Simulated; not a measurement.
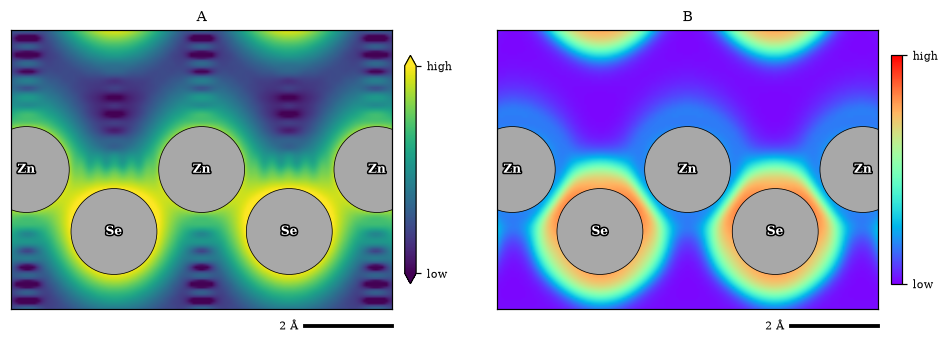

ZnSe: 2 fields on the (010) plane of the conventional cell, with unlabelled colour scales. Grey discs cover the atomic cores.

Space group Pmn2₁; not relaxed (largest force 1.1 eV/Å).

All numbers below come from an electronic-structure code, DFT PBE, scalar-relativistic, plane waves, PAW.

```
Zn Se
1.0
     0.00000   -2.83380    2.83380
     0.00000    9.91561    9.91561
    -5.66760    0.00000    0.00000
Zn Se
6 6
Direct
  0.00000 0.35724 0.00000
  0.50000 0.64276 0.50000
  0.00000 0.78566 0.00000
  0.50000 0.92855 0.50000
  0.00000 0.07145 0.00000
  0.50000 0.21434 0.50000
  0.00000 0.92855 0.25000
  0.50000 0.07145 0.75000
  0.00000 0.21434 0.25000
  0.50000 0.35724 0.75000
  0.00000 0.64276 0.25000
  0.50000 0.78566 0.75000
```

Question: Match the panels to the quantities (electron localisation function and valence pseudo-density).

Answer: Panel A: valence pseudo-density. Panel B: electron localisation function. From the grid: Zn–Se (2.45 Å): ρ is about 0.46 e/Å³ halfway; the ELF is about 0.60 at the midpoint.

Time and hardware: the PBE single point behind this (12 atoms in its input) took 72 s on 2 threads of Arm Neoverse V2, with a peak memory of 0.94 GiB. Launch command: `dft run input.yaml --threads 2 --pin off --max-ram 5120MiB --backend cpu --events-out ev --progress --plain --runs-dir out`. The host was shared, and the program was a development build.
